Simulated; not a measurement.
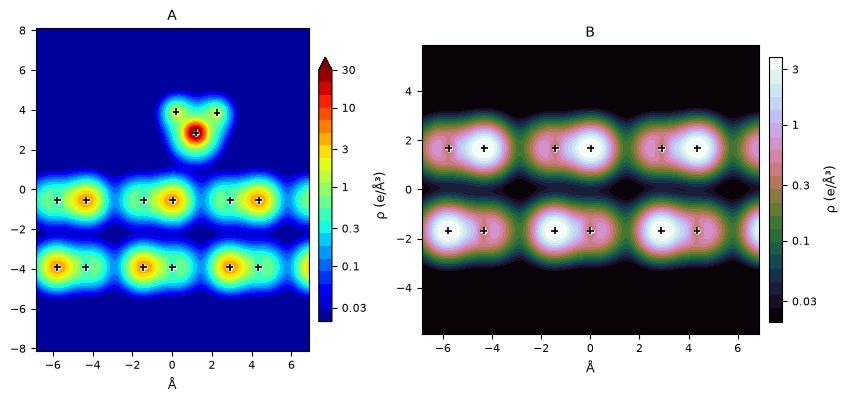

The valence electron density of 2 systems, each on a plane through atoms (crosses mark nuclei in the plane).

Theory: DFT PBE+D3(BJ), scalar-relativistic, plane waves, PAW.

System 1: B₁₈H₂SeN₁₈ (slab), the (110) plane of the calculation cell, a cut from vacuum to vacuum. 

```xyz
39
Lattice="7.5193 0.0000 0.0000 -3.7597 6.5119 0.0000 0.0000 0.0000 22.3891" Properties=species:S:1:pos:R:3 pbc="T T T"
B     1.2532    0.7235    8.0001
B     0.0000    2.8942    8.0001
B    -1.2532    5.0648    8.0001
B     3.7597    0.7235    8.0001
B     2.5065    2.8942    8.0001
B     1.2532    5.0648    8.0001
B     6.2661    0.7235    8.0001
B     5.0129    2.8942    8.0001
B     3.7597    5.0648    8.0001
N     0.0000    1.4471    8.0001
N    -1.2532    3.6178    8.0001
N    -2.5065    5.7884    8.0001
N     2.5064    1.4471    8.0001
N     1.2532    3.6178    8.0001
N     0.0000    5.7884    8.0001
N     5.0129    1.4471    8.0001
N     3.7597    3.6178    8.0001
N     2.5065    5.7884    8.0001
B     0.0181    1.4439   11.3542
B    -1.2347    3.6149   11.3585
B    -2.4882    5.7854   11.3605
B     2.5255    1.4451   11.3520
B     1.2727    3.6150   11.3542
B     0.0191    5.7853   11.3609
B     5.0319    1.4441   11.3589
B     3.7779    3.6150   11.3560
B     2.5250    5.7854   11.3598
N     1.2720    0.7211   11.3573
N     0.0185    2.8913   11.3553
N    -1.2347    5.0621   11.3643
N     3.7782    0.7207   11.3616
N     2.5252    2.8915   11.3464
N     1.2718    5.0618   11.3602
N     6.2847    0.7207   11.3578
N     5.0315    2.8914   11.3614
N     3.7784    5.0621   11.3609
Se    0.9315    2.1592   14.7531
H     0.2355    2.9195   15.8155
H     1.8469    1.5823   15.7624
```

System 2: BN (slab), the (110) plane of the calculation cell, a cut from vacuum to vacuum. 

Question: Which map belongs to which system?

Answer: Panel A is system 1, B₁₈H₂SeN₁₈: the plane holds B, N, Se and H. B–N (1.45 Å): ρ is about 1.8 e/Å³ halfway. Panel B is system 2, BN: the plane holds B and N. B–N (1.45 Å): the density is about 1.8 e/Å³ at the midpoint.

Wall times: PBE+D3(BJ) single point (36 atoms), 13 s; PBE+D3(BJ) relaxation (39 atoms), 2.5 min. They ran on 4 threads of Intel Xeon 6975P-C (Granite Rapids). Launch command: `dft run input.yaml --threads 4 --pin off --max-ram 10240MiB --backend cpu --events-out ev --progress --plain --runs-dir out`. The times give a sense of scale, and aren't a controlled comparison. The hosts were shared, and the program was a development build.
